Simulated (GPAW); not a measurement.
System: MoSe₂, space group P6_3/mmc (No. 194).

Starting cell:
```xyz
6
Lattice="3.3005 0.0000 0.0000 -1.6503 2.8583 0.0000 0.0000 0.0000 13.0302" Properties=species:S:1:pos:R:3 pbc="T T T"
Mo    1.6503    0.9528    9.7727
Mo    0.0000    1.9056    3.2576
Se    1.6503    0.9528    4.9278
Se    0.0000    1.9056   11.4429
Se    1.6503    0.9528    1.5873
Se    0.0000    1.9056    8.1024
```

Method: PAW DFT in plane waves, on a grid or in atomic orbitals, no spin polarisation; elastic constants in Voigt order on the axes of the given cell (GPAW 26.7.0). Level: PW91 with D3(BJ)+ATM.

k mesh 9×9×2; occupations Fermi–Dirac; smearing width 0.05 eV; potentials PAW data sets made by gpaw setup for the functional; wave cutoff 600 eV; read at relaxed cell; program settings basis pw, grid held yes.

The cell shown is the relaxed one, at which the result was read.

Describe the result: the sound velocities against the direction of travel in the xy plane, from the elastic constants and the density.

Along x the longitudinal wave runs at 5.04 km/s and the transverse ones at 3.12 and 1.46 km/s; along y the longitudinal wave runs at 5.04 km/s and the transverse ones at 3.12 and 1.46 km/s; along z the longitudinal wave runs at 2.50 km/s and the transverse ones at 1.46 and 1.46 km/s; along x + y they run at 5.04, 3.12 and 1.46 km/s (density 6.86 g/cm³). Over all directions E runs from 38 to 164 GPa, a ratio of 4.3, a strong anisotropy. E is 164 GPa along x, 164 GPa along y and 42 GPa along z, and 50 GPa along the body diagonal x + y + z. The Hill averages are K = 46 GPa and G = 33 GPa; K/G = 1.39.

Stiffness matrix C (GPa), Voigt order:
```tsv
	xx	yy	zz	yz	xz	xy
xx	174.4	40.9	9.7	0.0	0.0	0.0
yy	40.9	174.4	9.7	0.0	0.0	0.0
zz	9.7	9.7	42.9	0.0	0.0	0.0
yz	0.0	0.0	0.0	14.7	0.0	0.0
xz	0.0	0.0	0.0	0.0	14.7	0.0
xy	0.0	0.0	0.0	0.0	0.0	66.7
```

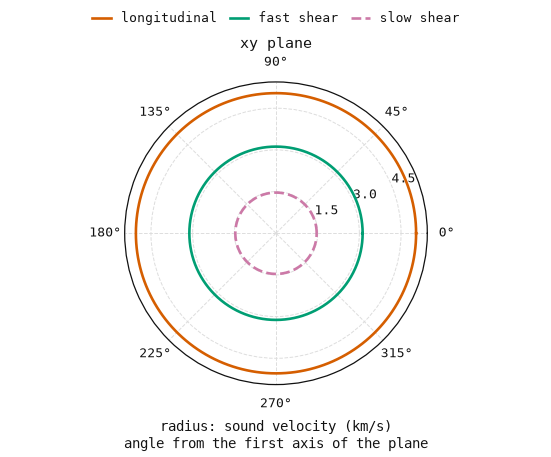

The GPAW run behind this (6 atoms in its input) took 39 min of wall time on one thread of AMD EPYC 7B13 (Zen 3). The host was shared with other jobs, which can slow a run.
